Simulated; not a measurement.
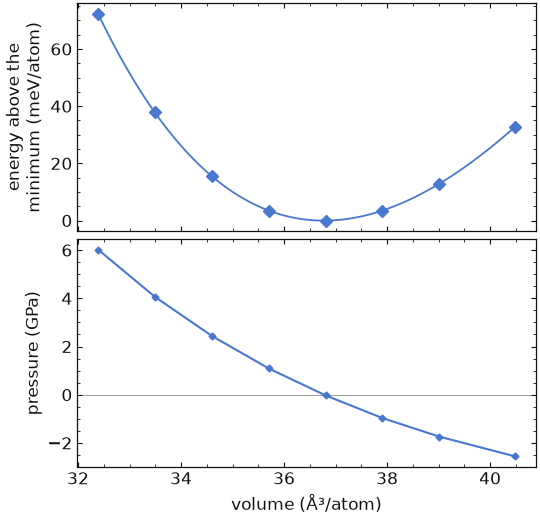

The plot gives the computed energy above the minimum and pressure against volume for HgTe, space group F-43m (No. 216).

Cell as given: a = 4.704 Å, b = 4.704 Å, c = 4.704 Å, α = 60.00°, β = 60.00°, γ = 60.00°; 2 atoms.

Method: third-order Birch-Murnaghan fit to density functional energies at scaled volumes of the given relaxed cell, shape and atoms relaxed at each volume (as far as symmetry leaves them free); energies count from the fitted minimum; plane waves with PAW datasets, Γ-centred k mesh. Level: PBE, no spin polarisation.

wave cutoff 420 eV; k mesh 12×12×12; occupations Gaussian; smearing width 0.1 eV.

Tabulate the plotted points.

```tsv
volume (Å³/atom)	energy above the minimum (meV/atom)	pressure (GPa)
32.390	72.3	6.02
33.494	37.8	4.06
34.598	15.5	2.44
35.702	3.5	1.09
36.807	0.0	-0.03
37.911	3.5	-0.97
39.015	12.9	-1.74
40.487	32.8	-2.56
```

Limits of the calculation: the gap is small or closes, and spin-orbit coupling could change it.

Wall-clock times with 2 atoms in the input, where recorded: PBE cell relaxation, 15 s on 2 threads of Arm Neoverse V1; PBE single point (7 runs), 12 to 21 s each on one thread of AMD EPYC (Zen 3). This isn't a like-for-like benchmark. The hosts were shared with other jobs. The program was a development build.
